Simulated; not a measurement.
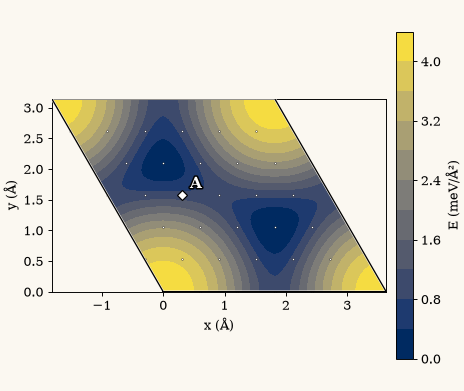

A bilayer of two ZrBrN sheets (12 atoms in the cell). The upper layer of a bilayer is slid over the lower one; relaxed at each slide: the heights of all atoms; the origin of the map has Br7 above Br6. Places are given modulo a cell vector. The map is drawn in real space over the plane of the slide. The scan uses a 6 × 6 grid; 10 points were computed and 26 follow by symmetry. Energies: meV/Å², counted from the lowest grid point. Theory: DFT PBE+D3(BJ), scalar-relativistic, plane waves, PAW. Settings: cutoff 420 eV, k-mesh 9×9×1, gaussian smearing 0.05 eV, no spin polarisation.

Drawn: filled contours, dots at the grid points, the outline of one cell of the plane, the point A. Between grid points the surface is interpolated.

### Which way does the force act at A, and how strong is it?

A, at (2/6, 3/6) of the cell vectors, is not a stationary point. The computed force is 0.031 eV/Å in the plane, pointing up in the picture (components 0.001 and 0.031 eV/Å, for the cell of 11.44 Å², or 2.7 meV/Å² for each Å).

A run of the calculation behind this (12 atoms in its input) took 2 h of wall time on one thread of Arm Neoverse N1. Command: `dft run input.yaml --threads 1 --pin off --max-ram 3072MiB --backend cpu --events-out ev --progress --plain --runs-dir out`. The host was shared, so the time is rough. The program was a development build.
